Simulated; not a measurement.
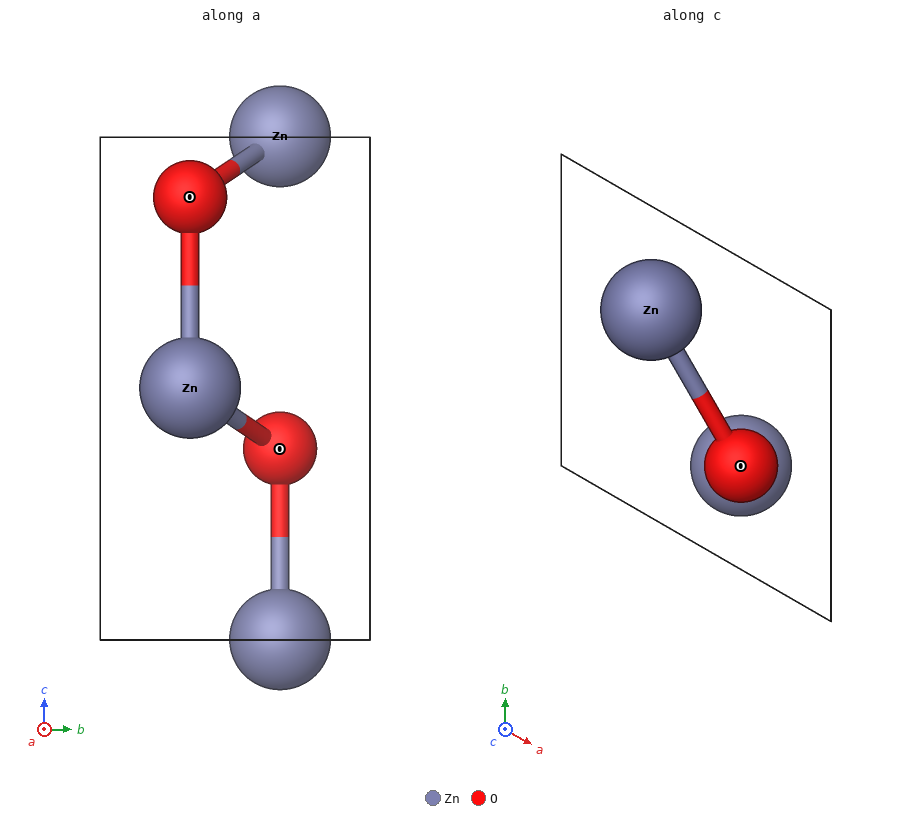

Crystal structure, ball-and-stick style, seen along the a axis and along the c axis. The parallelepiped is the conventional unit cell.

ZnO, space group P6_3mc (No. 186), a = 3.28 Å, b = 3.28 Å, c = 5.29 Å, α = 90.00°, β = 90.00°, γ = 120.00°.

The numbers come from an electronic-structure code, DFT PBE, scalar-relativistic, plane waves, PAW, using a 420 eV plane-wave basis, the zone sampled with 12×12×6 points, no spin polarisation.

How large a gap does the method give, if there is one?

A semiconductor at this level, with a gap of 0.74 eV on the k-mesh (the true edges may lie between mesh points, so the gap can be somewhat smaller).

What is the optical dielectric constant?

ε∞ averages 5.2.

Origin of the cell: a measured structure from the Crystallography Open Database. Earlier steps of the study, as a rule a relaxation of our own, may have changed the cell and positions, so they can lie some per cent off the listed ones. It went into a calculation with the program.

Cost: a run of the PBE phonon calculation behind this needed 42 min of wall time on one thread of Intel Xeon at 2.5 GHz (Skylake/Cascade Lake), with a peak memory of 1.6 GiB. The host was shared, so the time is rough. The program was a development build.
